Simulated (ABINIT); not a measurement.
## Run report: CdS, geometry relaxation (part 3 of 4)

Continued. System: CdS (4 atoms in the cell). Method: Kohn-Sham DFT of a periodic cell, LDA, JTH PAW LDA v2.0, no spin polarisation (ABINIT 10.8.3); cutoff 408.17 eV, 5×5×3 k-mesh, fermi-dirac of 0.05 eV. The structure derives from an entry of the Crystallography Open Database.

Geometry of the input (Å; fractional positions):
```
4.1500  0.0000  0.0000
-2.0750  3.5940  0.0000
0.0000  0.0000  6.7370
Cd 0.6667  0.3333  0.5000
Cd 0.3333  0.6667  0.0000
S  0.6667  0.3333  0.8750
S  0.3333  0.6667  0.3750
```

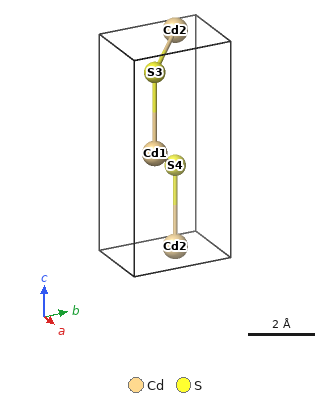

The starting structure (ball-and-stick view of the cell of the calculation, seen slightly off an axis; atoms are numbered from 1 in the order of the input).

Output, continued
```
--- !ResultsGS
iteration_state: {dtset: 1, itime: 4, icycle: 1, }
comment   : Summary of ground state results
lattice_vectors:
- [  7.6987346,   0.0000000,   0.0000000, ]
- [ -3.8493673,   6.6672998,   0.0000000, ]
- [  0.0000000,   0.0000000,  12.5261911, ]
lattice_lengths: [   7.69873,    7.69873,   12.52619, ]
lattice_angles: [ 90.000,  90.000, 120.000, ] # degrees, (23, 13, 12)
lattice_volume:   6.4296653E+02
convergence: {deltae:  6.537E-13, res2:  8.482E-13, residm:  5.909E-13, diffor: null, }
etotal    :  -1.16181226E+02
entropy   :   0.00000000E+00
fermie    :   1.62201454E-01
cartesian_stress_tensor: # hartree/bohr^3
- [  5.66617614E-06,   0.00000000E+00,   0.00000000E+00, ]
- [  0.00000000E+00,   5.66617597E-06,   0.00000000E+00, ]
- [  0.00000000E+00,   0.00000000E+00,  -2.95109254E-05, ]
pressure_GPa:   1.7828E-01
xred      :
- [  6.6667E-01,   3.3333E-01,   5.0098E-01, Cd]
- [  3.3333E-01,   6.6667E-01,   9.8480E-04, Cd]
- [  6.6667E-01,   3.3333E-01,   8.7402E-01,  S]
- [  3.3333E-01,   6.6667E-01,   3.7402E-01,  S]
cartesian_forces: # hartree/bohr
- [ -2.79801328E-28,  -1.61543372E-28,  -2.38852876E-03, ]
- [  2.79801328E-28,   1.61543372E-28,  -2.38852876E-03, ]
- [  2.79801328E-28,   1.61543372E-28,   2.38852876E-03, ]
- [ -2.79801328E-28,  -1.61543372E-28,   2.38852876E-03, ]
force_length_stats: {min:   2.38852876E-03, max:   2.38852876E-03, mean:   2.38852876E-03, }
...

 Integrated electronic density in atomic spheres:
 ------------------------------------------------
 Atom  Sphere_radius  Integrated_density
    1        2.50234         10.52787744
    2        2.50234         10.52787744
    3        1.90380          3.55349153
    4        1.90380          3.55349153

---OUTPUT-----------------------------------------------------------------------

 Cartesian coordinates (xcart) [bohr]
  3.84936732089385E+00  2.22243325896775E+00  6.27543138629061E+00
 -1.11490579069749E-17  4.44486651793549E+00  1.23358538640466E-02
  3.84936732089385E+00  2.22243325896775E+00  1.09480813278824E+01
 -1.11490579069749E-17  4.44486651793549E+00  4.68498579545588E+00
 Reduced coordinates (xred)
  6.66666666666667E-01  3.33333333333333E-01  5.00984804862083E-01
  3.33333333333333E-01  6.66666666666667E-01  9.84804862082886E-04
  6.66666666666667E-01  3.33333333333333E-01  8.74015195137917E-01
  3.33333333333333E-01  6.66666666666667E-01  3.74015195137917E-01
 Cartesian forces (fcart) [Ha/bohr]; max,rms= 2.38853E-03 1.37902E-03 (free atoms)
 -2.79801328237923E-28 -1.61543372174877E-28 -2.38852875741303E-03
  2.79801328237923E-28  1.61543372174877E-28 -2.38852875741303E-03
  2.79801328237923E-28  1.61543372174877E-28  2.38852875741303E-03
 -2.79801328237923E-28 -1.61543372174877E-28  2.38852875741303E-03
 Gradient of E wrt nuclear positions in reduced coordinates (gred)
  2.15411617852351E-27  6.46133501563233E-44  2.99191675792518E-02
 -2.15411617852351E-27 -6.46133501563233E-44  2.99191675792518E-02
 -2.15411617852351E-27 -6.46133501563233E-44 -2.99191675792518E-02
  2.15411617852351E-27  6.46133501563233E-44 -2.99191675792518E-02
 Scale of Primitive Cell (acell) [bohr]
  7.69873464178769E+00  7.69873464189145E+00  1.25261910648531E+01
 Real space primitive translations (rprimd) [bohr]
  7.69873464178769E+00  0.00000000000000E+00  0.00000000000000E+00
 -3.84936732089385E+00  6.66729977690324E+00  0.00000000000000E+00
  0.00000000000000E+00  0.00000000000000E+00  1.25261910648531E+01
 Unitary Cell Volume (ucvol) [Bohr^3]=  6.42966528376406E+02
 Angles (23,13,12)= [degrees]
  9.00000000000000E+01  9.00000000000000E+01  1.19999999999554E+02
 Lengths [Bohr]
  7.69873464178769E+00  7.69873464189145E+00  1.25261910648531E+01
 Stress tensor in cartesian coordinates (strten) [Ha/bohr^3]
  5.66617614136070E-06  0.00000000000000E+00  0.00000000000000E+00
  0.00000000000000E+00  5.66617596812081E-06  0.00000000000000E+00
  0.00000000000000E+00  0.00000000000000E+00 -2.95109253836455E-05
 Total energy (etotal) [Ha]= -1.16181226348647E+02

 Difference of energy with previous step (new-old):
           Absolute (Ha)= 6.99215E-05
           Relative     = 6.01831E-07

--- Iteration: ( 5/50) Internal Cycle: (1/1)
--------------------------------------------------------------------------------

---SELF-CONSISTENT-FIELD CONVERGENCE--------------------------------------------

--- !BeginCycle
iteration_state: {dtset: 1, itime: 5, icycle: 1, }
solver: {iscf: 17, nstep: 80, nline: 4, wfoptalg: 10, }
tolerances: {tolvrs: 1.00E-12, }
...

     iter   Etot(hartree)      deltaE(h)  residm     nres2
 ETOT  1  -116.18344734176    -1.162E+02 1.356E-05 3.886E-01
 ETOT  2  -116.18144987754     1.997E-03 1.280E-06 3.181E-02
 ETOT  3  -116.18132101371     1.289E-04 2.070E-06 1.517E-03
 ETOT  4  -116.18131781806     3.196E-06 3.775E-07 1.927E-04
 ETOT  5  -116.18131766146     1.566E-07 7.690E-08 2.676E-05
 ETOT  6  -116.18131770907    -4.761E-08 1.255E-08 3.027E-06
 ETOT  7  -116.18131772532    -1.625E-08 6.434E-09 7.131E-07
 ETOT  8  -116.18131773235    -7.026E-09 1.112E-09 8.513E-08
 ETOT  9  -116.18131773458    -2.234E-09 7.100E-10 6.072E-08
 ETOT 10  -116.18131773507    -4.849E-10 1.580E-10 8.640E-09
 ETOT 11  -116.18131773527    -2.039E-10 1.002E-10 1.248E-08
 ETOT 12  -116.18131773532    -5.132E-11 3.912E-11 4.660E-10
 ETOT 13  -116.18131773535    -2.640E-11 2.197E-11 6.705E-09
 ETOT 14  -116.18131773535    -3.553E-12 9.375E-12 1.886E-10
 ETOT 15  -116.18131773536    -3.382E-12 6.689E-12 2.427E-10
 ETOT 16  -116.18131773536    -1.563E-13 3.023E-12 4.778E-12
 ETOT 17  -116.18131773536     4.405E-13 2.429E-12 5.389E-12
 ETOT 18  -116.18131773536    -1.421E-14 1.036E-12 2.664E-12
 ETOT 19  -116.18131773536    -8.100E-13 9.010E-13 8.502E-13

 At SCF step   19       nres2   =  8.50E-13 < tolvrs=  1.00E-12 =>converged.

 Cartesian components of stress tensor (hartree/bohr^3)
  sigma(1 1)= -4.35129309E-06  sigma(3 2)=  0.00000000E+00
  sigma(2 2)= -4.35129327E-06  sigma(3 1)=  0.00000000E+00
  sigma(3 3)=  7.53263733E-06  sigma(2 1)=  0.00000000E+00

--- !ResultsGS
iteration_state: {dtset: 1, itime: 5, icycle: 1, }
comment   : Summary of ground state results
lattice_vectors:
- [  7.7007517,   0.0000000,   0.0000000, ]
- [ -3.8503759,   6.6690466,   0.0000000, ]
- [  0.0000000,   0.0000000,  12.5491144, ]
lattice_lengths: [   7.70075,    7.70075,   12.54911, ]
lattice_angles: [ 90.000,  90.000, 120.000, ] # degrees, (23, 13, 12)
lattice_volume:   6.4448075E+02
convergence: {deltae: -8.100E-13, res2:  8.502E-13, residm:  9.010E-13, diffor: null, }
etotal    :  -1.16181318E+02
entropy   :   0.00000000E+00
fermie    :   1.61137628E-01
cartesian_stress_tensor: # hartree/bohr^3
- [ -4.35129309E-06,   0.00000000E+00,   0.00000000E+00, ]
- [  0.00000000E+00,  -4.35129327E-06,   0.00000000E+00, ]
- [  0.00000000E+00,   0.00000000E+00,   7.53263733E-06, ]
pressure_GPa:   1.1474E-02
xred      :
- [  6.6667E-01,   3.3333E-01,   4.9894E-01, Cd]
- [  3.3333E-01,   6.6667E-01,  -1.0644E-03, Cd]
- [  6.6667E-01,   3.3333E-01,   8.7606E-01,  S]
- [  3.3333E-01,   6.6667E-01,   3.7606E-01,  S]
cartesian_forces: # hartree/bohr
- [  5.59456078E-28,   3.23002117E-28,   7.70613086E-04, ]
- [ -5.59456078E-28,  -3.23002117E-28,   7.70613086E-04, ]
- [  2.79728039E-28,   1.61501059E-28,  -7.70613086E-04, ]
- [ -2.79728039E-28,  -1.61501059E-28,  -7.70613086E-04, ]
force_length_stats: {min:   7.70613086E-04, max:   7.70613086E-04, mean:   7.70613086E-04, }
...

 Integrated electronic density in atomic spheres:
 ------------------------------------------------
 Atom  Sphere_radius  Integrated_density
    1        2.50234         10.52184488
    2        2.50234         10.52184488
    3        1.90380          3.55602962
    4        1.90380          3.55602962

---OUTPUT-----------------------------------------------------------------------

 Cartesian coordinates (xcart) [bohr]
  3.85037586352367E+00  2.22301554132658E+00  6.26120038892547E+00
 -1.59104147373732E-16  4.44603108265315E+00 -1.33567931361321E-02
  3.85037586352367E+00  2.22301554132658E+00  1.09938318617439E+01
 -1.59104147373732E-16  4.44603108265315E+00  4.71927467968233E+00
 Reduced coordinates (xred)
  6.66666666666667E-01  3.33333333333333E-01  4.98935638583842E-01
  3.33333333333333E-01  6.66666666666667E-01 -1.06436141615842E-03
  6.66666666666667E-01  3.33333333333333E-01  8.76064361416158E-01
  3.33333333333333E-01  6.66666666666667E-01  3.76064361416158E-01
 Cartesian forces (fcart) [Ha/bohr]; max,rms= 7.70613E-04 4.44914E-04 (free atoms)
  5.59456077763839E-28  3.23002117090921E-28  7.70613086299564E-04
 -5.59456077763839E-28 -3.23002117090921E-28  7.70613086299564E-04
  2.79728038881920E-28  1.61501058545460E-28 -7.70613086299564E-04
 -2.79728038881920E-28 -1.61501058545460E-28 -7.70613086299564E-04
 Gradient of E wrt nuclear positions in reduced coordinates (gred)
 -4.30823235704702E-27 -1.24633728004833E-43 -9.67051175046316E-03
  4.30823235704702E-27  1.24633728004833E-43 -9.67051175046316E-03
 -2.15411617852351E-27 -6.23168640024165E-44  9.67051175046316E-03
  2.15411617852351E-27  6.23168640024165E-44  9.67051175046316E-03
 Scale of Primitive Cell (acell) [bohr]
  7.70075172704735E+00  7.70075172715113E+00  1.25491143641232E+01
 Real space primitive translations (rprimd) [bohr]
  7.70075172704735E+00  0.00000000000000E+00  0.00000000000000E+00
 -3.85037586352367E+00  6.66904662397973E+00  0.00000000000000E+00
  0.00000000000000E+00  0.00000000000000E+00  1.25491143641232E+01
 Unitary Cell Volume (ucvol) [Bohr^3]=  6.44480754145999E+02
 Angles (23,13,12)= [degrees]
  9.00000000000000E+01  9.00000000000000E+01  1.19999999999554E+02
 Lengths [Bohr]
  7.70075172704735E+00  7.70075172715113E+00  1.25491143641232E+01
 Stress tensor in cartesian coordinates (strten) [Ha/bohr^3]
 -4.35129309443727E-06  0.00000000000000E+00  0.00000000000000E+00
  0.00000000000000E+00 -4.35129326650449E-06  0.00000000000000E+00
  0.00000000000000E+00  0.00000000000000E+00  7.53263733026949E-06
 Total energy (etotal) [Ha]= -1.16181317735357E+02

 Difference of energy with previous step (new-old):
           Absolute (Ha)=-9.13867E-05
           Relative     =-7.86587E-07

--- Iteration: ( 6/50) Internal Cycle: (1/1)
--------------------------------------------------------------------------------

---SELF-CONSISTENT-FIELD CONVERGENCE--------------------------------------------

--- !BeginCycle
iteration_state: {dtset: 1, itime: 6, icycle: 1, }
solver: {iscf: 17, nstep: 80, nline: 4, wfoptalg: 10, }
tolerances: {tolvrs: 1.00E-12, }
...

     iter   Etot(hartree)      deltaE(h)  residm     nres2
 ETOT  1  -116.18132898847    -1.162E+02 3.335E-03 1.345E-03
 ETOT  2  -116.18132298345     6.005E-06 7.919E-08 1.073E-04
 ETOT  3  -116.18132263541     3.480E-07 1.084E-08 5.379E-06
 ETOT  4  -116.18132263108     4.334E-09 9.663E-10 7.566E-07
 ETOT  5  -116.18132262995     1.125E-09 1.159E-10 9.234E-08
 ETOT  6  -116.18132263024    -2.870E-10 4.869E-11 1.330E-08
 ETOT  7  -116.18132263030    -5.825E-11 1.541E-11 2.382E-09
 ETOT  8  -116.18132263033    -3.000E-11 4.317E-12 5.326E-10
 ETOT  9  -116.18132263033    -6.850E-12 3.419E-12 3.162E-11
 ETOT 10  -116.18132263034    -3.254E-12 1.150E-12 3.501E-11
 ETOT 11  -116.18132263034    -1.847E-13 7.959E-13 2.689E-11
 ETOT 12  -116.18132263034    -1.492E-12 3.562E-13 3.324E-11
 ETOT 13  -116.18132263034     2.558E-13 2.429E-13 1.706E-10
 ETOT 14  -116.18132263034    -4.690E-13 7.353E-14 1.055E-11
 ETOT 15  -116.18132263034     1.577E-12 8.622E-14 5.175E-12
 ETOT 16  -116.18132263034     1.421E-14 2.781E-14 3.876E-12
 ETOT 17  -116.18132263034    -1.776E-12 2.867E-14 2.665E-12
 ETOT 18  -116.18132263034     7.958E-13 1.005E-14 1.638E-12
 ETOT 19  -116.18132263034     8.953E-13 9.277E-15 9.146E-14

 At SCF step   19       nres2   =  9.15E-14 < tolvrs=  1.00E-12 =>converged.

 Cartesian components of stress tensor (hartree/bohr^3)
  sigma(1 1)= -3.24168215E-06  sigma(3 2)=  0.00000000E+00
  sigma(2 2)= -3.24168232E-06  sigma(3 1)=  0.00000000E+00
  sigma(3 3)=  5.76493107E-06  sigma(2 1)=  0.00000000E+00

--- !ResultsGS
iteration_state: {dtset: 1, itime: 6, icycle: 1, }
comment   : Summary of ground state results
lattice_vectors:
- [  7.7011785,   0.0000000,   0.0000000, ]
- [ -3.8505893,   6.6694162,   0.0000000, ]
- [  0.0000000,   0.0000000,  12.5483946, ]
lattice_lengths: [   7.70118,    7.70118,   12.54839, ]
lattice_angles: [ 90.000,  90.000, 120.000, ] # degrees, (23, 13, 12)
lattice_volume:   6.4451523E+02
convergence: {deltae:  8.953E-13, res2:  9.146E-14, residm:  9.277E-15, diffor: null, }
etotal    :  -1.16181323E+02
entropy   :   0.00000000E+00
fermie    :   1.61109134E-01
cartesian_stress_tensor: # hartree/bohr^3
- [ -3.24168215E-06,   0.00000000E+00,   0.00000000E+00, ]
- [  0.00000000E+00,  -3.24168232E-06,   0.00000000E+00, ]
- [  0.00000000E+00,   0.00000000E+00,   5.76493107E-06, ]
pressure_GPa:   7.0457E-03
xred      :
- [  6.6667E-01,   3.3333E-01,   4.9906E-01, Cd]
- [  3.3333E-01,   6.6667E-01,  -9.3544E-04, Cd]
- [  6.6667E-01,   3.3333E-01,   8.7594E-01,  S]
- [  3.3333E-01,   6.6667E-01,   3.7594E-01,  S]
cartesian_forces: # hartree/bohr
- [ -0.00000000E+00,  -0.00000000E+00,   5.82137739E-04, ]
- [ -0.00000000E+00,  -0.00000000E+00,   5.82137739E-04, ]
- [ -0.00000000E+00,  -0.00000000E+00,  -5.82137739E-04, ]
- [ -0.00000000E+00,  -0.00000000E+00,  -5.82137739E-04, ]
force_length_stats: {min:   5.82137739E-04, max:   5.82137739E-04, mean:   5.82137739E-04, }
...

 Integrated electronic density in atomic spheres:
 ------------------------------------------------
 Atom  Sphere_radius  Integrated_density
    1        2.50234         10.52188079
    2        2.50234         10.52188079
    3        1.90380          3.55610822
    4        1.90380          3.55610822

---OUTPUT-----------------------------------------------------------------------
```

Run time: the LDA cell relaxation behind this (4 atoms in its input) took 2.4 min of wall time on one thread of Intel Xeon 6975P-C (Granite Rapids). The command was `abinit run.abi > log 2>&1`. The host was shared with other jobs.
